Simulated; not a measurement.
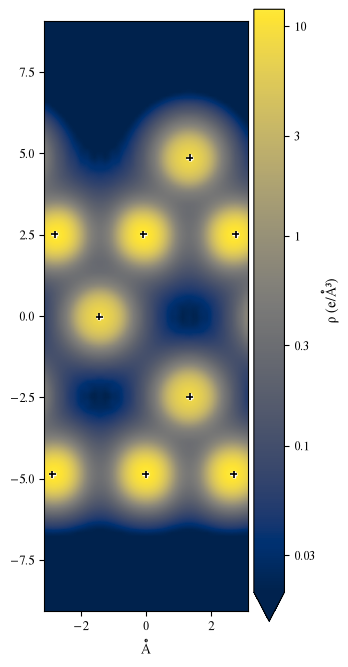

The valence electron density on a plane through atoms (crosses mark nuclei in the plane).

Theory: DFT PBE, scalar-relativistic, plane waves, PAW.

Candidates:
A. In2Pt (slab), a = 4.58 Å, b = 4.58 Å, c = 26.33 Å, α = 90.00°, β = 90.00°, γ = 90.00°. 
B. Hf3N2, a = 3.23 Å, b = 3.23 Å, c = 23.38 Å, α = 90.00°, β = 90.00°, γ = 120.00°. Space group R-3m; a cell that goes back to a database of computed crystals (as listed there, or changed since), not necessarily the ambient phase.
C. BiPt (slab), a = 4.43 Å, b = 5.57 Å, c = 25.23 Å, α = 90.00°, β = 90.00°, γ = 90.00°. 

Which system is this?

Candidate C: BiPt on the (100) plane of the calculation cell, a cut from vacuum to vacuum, which holds Pt and Bi. Pt–Pt (2.70 Å): the density is about 0.43 e/Å³ at the midpoint. Bi–Pt (2.74 Å): the density is about 0.42 e/Å³ at the midpoint.

Time and hardware: 3 timed runs behind this (inputs of 5 to 12 atoms) needed 27 s to 5.1 min of wall time each, on 4 to 8 threads of various Arm Neoverse and Intel Xeon processors. The hosts were shared, and the program was a development build.
